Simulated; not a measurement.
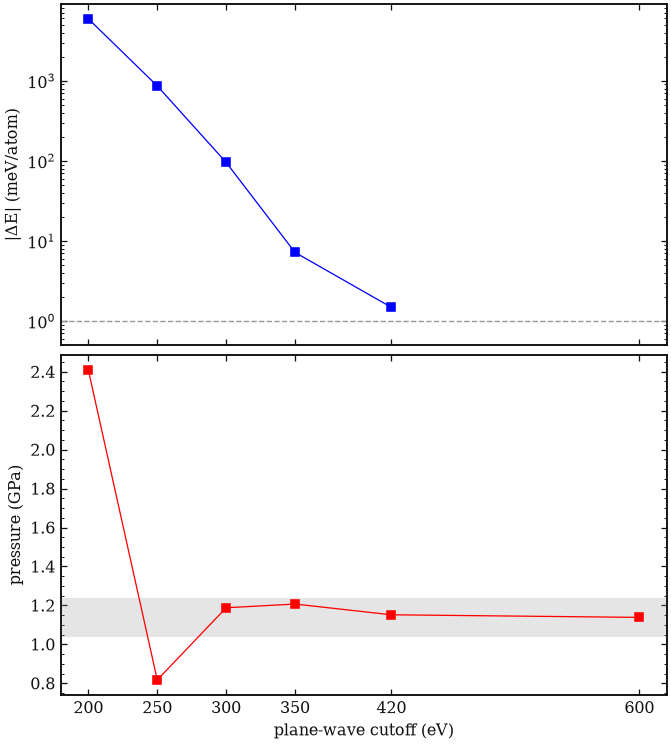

One cell, run at 6 values of the plane-wave cutoff (density cutoff scaled with it).
MgRh (P1, 2 atoms in the cell); DFT PBE, scalar-relativistic, plane waves, PAW; 10×10×10 k-mesh, Gaussian smearing of 0.1 eV.
ΔE is the free energy less its value at the largest setting, 600 eV.
Dashed lines or grey bands mark the tolerance: 1 meV/atom and 0.1 GPa.
The pressure holds the program's Pulay correction for the finite basis; without it, low cutoffs would be much further off.
The atoms sit off their equilibrium sites.

What is enough for the free energy to 1 meV/atom?

Answer. The free energy at the last setting but one, 420 eV, is still more than 1 meV/atom from the largest setting's value, so the scan doesn't show it converged. It is off by 5900 meV/atom at 200 eV, 96 meV/atom at 300 eV and 1.5 meV/atom at 420 eV (always above it). The smaller bases give higher energies, which fall towards the limit as the basis grows.

And the pressure, to 0.1 GPa?

Answer. The pressure is within 0.1 GPa of the largest setting's value from 300 eV on. It is 2.41 GPa at 200 eV, 0.82 GPa at 250 eV and 1.14 GPa at 600 eV.

Cost: 6 timed runs behind this (PBE single point; inputs of 2 atoms) took 7.5 to 19 s of wall time each (median 9.9 s), on 2 threads (processor not recorded). The program was a development build.
